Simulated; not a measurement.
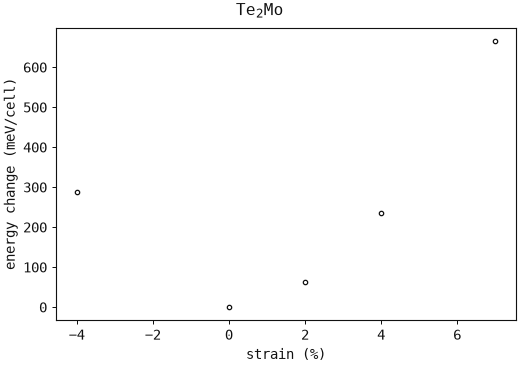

The figure shows the energy change against strain for Te₂Mo (a slab or sheet, periodic in two directions).

The given structure:
```xyz
6
Lattice="3.3882 0.0000 0.0000 0.0000 6.3345 0.0000 0.0000 0.0000 34.2184" Properties=species:S:1:pos:R:3 pbc="T T T"
Te    0.8470    3.1695   15.0380
Te    2.5412    6.2777   15.6121
Mo    2.5412    3.8362   17.0233
Mo    0.8470    1.5246   17.1951
Te    0.8470    5.4176   18.6063
Te    2.5412    2.1914   19.1804
```

Calculation: a free-standing sheet under strain in its plane, atoms relaxed at each strain, energy counts from the given unstrained cell, the sheet is isolated along c, plane waves with PAW datasets, Γ-centred k mesh. Level: PBE with D3(BJ), no spin polarisation.

wave cutoff 420 eV; k mesh 10×6×1; occupations Gaussian; smearing width 0.1 eV; boundary isolated; strain kind biaxial.

The point at strain −2 % is left out of the plot. What does the calculation give there?

```csv
strain (%),energy change (meV/cell)
-2,70
```

Wall-clock times with 6 atoms in the input: PBE+D3(BJ) relaxation (5 runs), 90 s to 2.8 min each; PBE+D3(BJ) cell relaxation, 3 min. They ran on 4 threads of Arm Neoverse V1. The times give a sense of scale, and aren't a controlled comparison. The hosts were shared, so the times are rough. The program was a development build.
